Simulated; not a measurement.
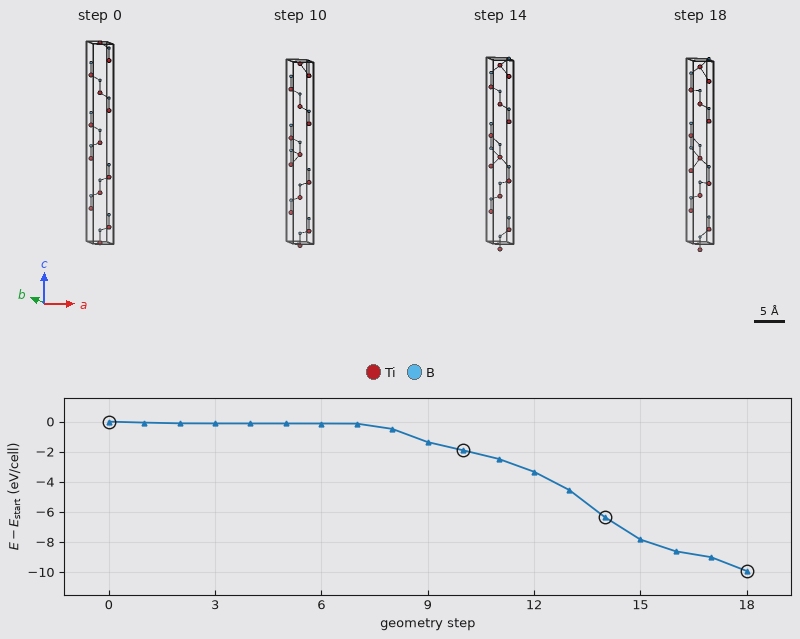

Frames of a relaxation of an interface cell of composition TiB, marked on the history of the run. The picture is a ball-and-stick view of the cell of the calculation (origin shifted), seen slightly off an axis.

Case: symmetric tilt boundary Sigma 3 (1 1 1), mirror between the next planes, shift [0, 0], species swapped.

Level of theory: DFT PBE, scalar-relativistic, plane waves, PAW.

Input file:
```yaml
crystal:
  lattice:
    - [3.5069937271, 0.0, 0.0]
    - [-1.7534968635, 3.0371456586, 0.0]
    - [0.0, 0.0, 34.36138065]
  atoms:
    - { symbol: Ti, position: [0.6666666667, 0.3333333333, 0.0521666667] }
    - { symbol: B, position: [0.3333333333, 0.6666666667, 0.0313333333] }
    - { symbol: Ti, position: [0.0, 1.0, 0.1355] }
    - { symbol: B, position: [0.6666666667, 0.3333333333, 0.1146666667] }
    - { symbol: Ti, position: [0.6666666667, 0.3333333333, 0.3021666667] }
    - { symbol: B, position: [1.0, 1.0, 0.198] }
    - { symbol: Ti, position: [0.3333333333, 0.6666666667, 0.2188333333] }
    - { symbol: B, position: [0.3333333333, 0.6666666667, 0.2813333333] }
    - { symbol: Ti, position: [1.0, 1.0, 0.3855] }
    - { symbol: B, position: [0.6666666667, 0.3333333333, 0.3646666667] }
    - { symbol: B, position: [1.0, 1.0, 0.448] }
    - { symbol: Ti, position: [0.3333333333, 0.6666666667, 0.4688333333] }
    - { symbol: B, position: [0.6666666667, 0.3333333333, 0.9478333333] }
    - { symbol: Ti, position: [0.3333333333, 0.6666666667, 0.9686666667] }
    - { symbol: B, position: [0.0, 1.0, 0.8645] }
    - { symbol: Ti, position: [0.6666666667, 0.3333333333, 0.8853333333] }
    - { symbol: B, position: [0.6666666667, 0.3333333333, 0.6978333333] }
    - { symbol: Ti, position: [1.0, 1.0, 0.802] }
    - { symbol: B, position: [0.3333333333, 0.6666666667, 0.7811666667] }
    - { symbol: Ti, position: [0.3333333333, 0.6666666667, 0.7186666667] }
    - { symbol: B, position: [1.0, 1.0, 0.6145] }
    - { symbol: Ti, position: [0.6666666667, 0.3333333333, 0.6353333333] }
    - { symbol: Ti, position: [1.0, 1.0, 0.552] }
    - { symbol: B, position: [0.3333333333, 0.6666666667, 0.5311666667] }
basis:
  ecutwfc: 420
kpoints:
  mp_grid: { grid: [12, 12, 1] }
hamiltonian:
  xc: pbe
scf:
  occupations: { method: gaussian, width: 0.1 }
output:
  forces: true
  stress: true
  eigenvalues: true
  populations: true
  write_density: true
  write_potential: true
  elf: true
  volumetric_format: npy
relax:
  adjacent_minimum: "off"
  f_tol: 0.02
  max_steps: 60
  cell: { fix: [a, b, alpha, beta, gamma], stress_tol: 0.1 }
```

Run as
```bash
dft run input.yaml --threads 2 --pin off --max-ram 5120MiB --backend cpu --events-out ev --progress --plain --runs-dir out
```

> What happens along the run?

The run was cut off at its time limit before it had confirmed the relaxation, so the last structure need not be the relaxed one. The largest moves relative to the cell, 1.20 Å, are those of Ti12 and Ti14. Ti12 goes along −c. By element the largest moves are Ti 1.20 Å, B 1.08 Å. The volume changes by −8.6 %, with a = b unchanged at 3.507 Å, c 34.361 → 31.421 Å (−8.6 %). Among the contacts that change: B13–Ti16 2.148 → 3.926 Å, B10–Ti12 4.112 → 2.388 Å, Ti1–B13 3.585 → 2.097 Å, B11–Ti23 3.574 → 2.099 Å. New bonds form: B10–Ti12 (4.11 → 2.39 Å), B11–Ti23 (3.57 → 2.10 Å), Ti14–B15 (4.11 → 2.39 Å), Ti16–Ti18 (3.51 → 2.74 Å). Bonds break: B13–Ti16 (2.15 → 3.93 Å), Ti9–B11 (2.15 → 3.93 Å). Among the angles between lasting bonds that change: Ti5–B10–Ti9 109.5° → 62.7°, Ti14–B13–Ti14 109.5° → 85.3°, B13–Ti14–B13 109.5° → 85.3°. After 18 geometry steps the energy has fallen by 9.921 eV per cell of the calculation. Largest force component: 0.36 eV/Å at the start, 2.3 eV/Å at the end. Pressure: −0.24 GPa at the start and −3.84 GPa at the end. The run took 27 min on 2 threads of Arm Neoverse V1 (shared host), peak memory 1.3 GiB. From step 0 to 10: B atoms move most (0.72 Å), volume −9.0 %, energy −1.903 eV per cell of the calculation. From step 10 to 14: Ti atoms move most (0.60 Å), volume +1.1 %, energy −4.441 eV per cell of the calculation. From step 14 to 18: Ti atoms move most (0.72 Å), volume −0.5 %, energy −3.576 eV per cell of the calculation.

```tsv
step	E − E(0), meV/atom	largest force component, eV/Å	pressure, GPa	volume, Å³/atom
0	0.00	0.3630	-0.24	15.250
1	-2.65	0.2417	0.35	15.157
2	-4.71	0.1313	1.55	14.974
3	-5.00	0.0882	2.07	14.895
4	-5.10	0.0187	2.25	14.867
5	-5.14	0.0183	2.48	14.832
6	-5.22	0.0270	2.83	14.778
7	-5.51	0.1048	3.41	14.690
8	-20.06	1.3907	5.86	14.307
9	-56.56	1.2289	6.73	14.035
10	-79.30	0.9315	6.84	13.871
11	-103.00	1.2652	4.63	13.928
12	-138.63	1.2151	3.41	13.918
13	-189.48	2.7364	1.86	13.978
14	-264.36	3.1258	0.20	14.017
15	-326.29	2.1269	-1.53	14.040
16	-358.95	1.4775	-2.80	14.076
17	-375.22	0.8825	-4.55	14.146
18	-413.36	2.2792	-3.84	13.945
```
